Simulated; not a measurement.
Sn₇PbO₁₆ (cell with a defect)

Input

```
crystal:
  lattice:
    - [-4.7684401124, 4.7684401124, 0.0]
    - [-4.7684401124, -4.7684401124, 0.0]
    - [4.7684401124, 0.0, 6.4247916922]
  atoms:
    - { symbol: Pb, position: [0.625, 0.125, 0.25] }
    - { symbol: Sn, position: [0.875, 0.375, 0.75] }
    - { symbol: Sn, position: [0.125, 0.625, 0.25] }
    - { symbol: Sn, position: [0.375, 0.875, 0.75] }
    - { symbol: Sn, position: [0.5, 0.5, 0.0] }
    - { symbol: Sn, position: [0.75, 0.75, 0.5] }
    - { symbol: Sn, position: [0.0, 0.0, 0.0] }
    - { symbol: Sn, position: [0.25, 0.25, 0.5] }
    - { symbol: O, position: [0.9312544453, 0.125, 0.25] }
    - { symbol: O, position: [0.1812544453, 0.375, 0.75] }
    - { symbol: O, position: [0.4312544453, 0.625, 0.25] }
    - { symbol: O, position: [0.6812544453, 0.875, 0.75] }
    - { symbol: O, position: [0.3187455547, 0.125, 0.25] }
    - { symbol: O, position: [0.5687455547, 0.375, 0.75] }
    - { symbol: O, position: [0.8187455547, 0.625, 0.25] }
    - { symbol: O, position: [0.0687455547, 0.875, 0.75] }
    - { symbol: O, position: [0.5, 0.1937455547, 0.0] }
    - { symbol: O, position: [0.75, 0.4437455547, 0.5] }
    - { symbol: O, position: [0.0, 0.6937455547, 0.0] }
    - { symbol: O, position: [0.25, 0.9437455547, 0.5] }
    - { symbol: O, position: [0.5, 0.8062544453, 0.0] }
    - { symbol: O, position: [0.75, 0.0562544453, 0.5] }
    - { symbol: O, position: [0.0, 0.3062544453, 0.0] }
    - { symbol: O, position: [0.25, 0.5562544453, 0.5] }
  host:
    lattice:
      - [4.7684401124, 0.0, 0.0]
      - [0.0, 4.7684401124, 0.0]
      - [0.0, 0.0, 3.2123958461]
    atoms:
      - { symbol: Sn, position: [0.5, 0.5, 0.5] }
      - { symbol: Sn, position: [0.0, 0.0, 0.0] }
      - { symbol: O, position: [0.1937455547, 0.8062544453, 0.5] }
      - { symbol: O, position: [0.8062544453, 0.1937455547, 0.5] }
      - { symbol: O, position: [0.3062544453, 0.3062544453, 0.0] }
      - { symbol: O, position: [0.6937455547, 0.6937455547, 0.0] }
basis:
  ecutwfc: 420
  xc_grid: 2
kpoints:
  mp_grid: { grid: [3, 3, 3], shift: [0.0, 0.0, 0.0] }
hamiltonian:
  xc: pbesol
scf:
  occupations: { method: gaussian, width: 0.02 }
output:
  forces: true
  stress: false
  eigenvalues: true
  charged_corrections: { defect_position: [0.625, 0.125, 0.25] }
  write_density: true
  write_potential: true
  elf: true
  volumetric_format: npy
relax:
  adjacent_minimum: "off"
  f_tol: 0.03
  max_steps: 40
```

Launched as:

```sh
dft run input.yaml --threads 8 --pin off --max-ram 16384MiB --backend cpu --events-out ev --progress --plain --runs-dir out
```

The fields are those of the run's last geometry, not of the input's.

Computed with an electronic-structure code, DFT PBEsol, scalar-relativistic, plane waves, PAW.

### What will maps of the valence pseudo-density and electron localisation function show?

Pb–O (2.11 Å): ρ at the midpoint is about 0.7 e/Å³; the ELF peaks at about 0.80 in the valence shell of O, 0.6 Å from its nucleus, and drops to about 0.25 between the two atoms.

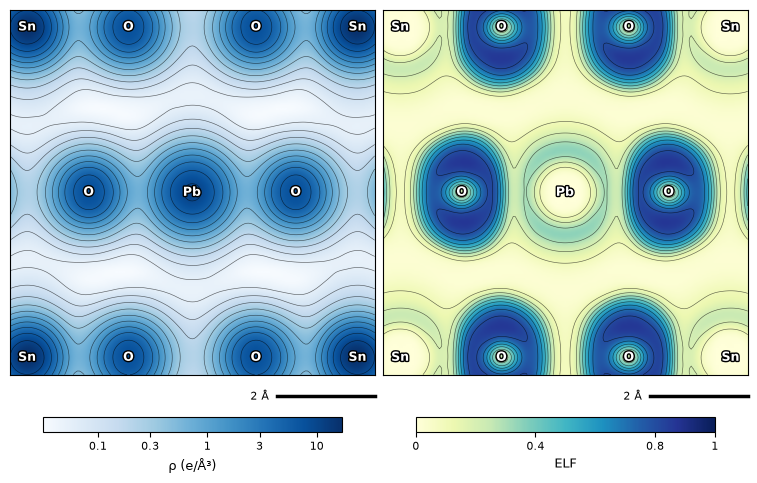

Computed valence pseudo-density and electron localisation function on the (001) plane of the calculation cell, in this order. 

In a PAW calculation such maps are meaningful between the atoms, not at the nuclei.

Run time: the PBEsol relaxation behind this (24 atoms in its input) needed 16 s of wall time on 8 threads of Arm Neoverse V2, with a peak memory of 1.6 GiB. The machine was shared, so the time is rough. The program was a development build.
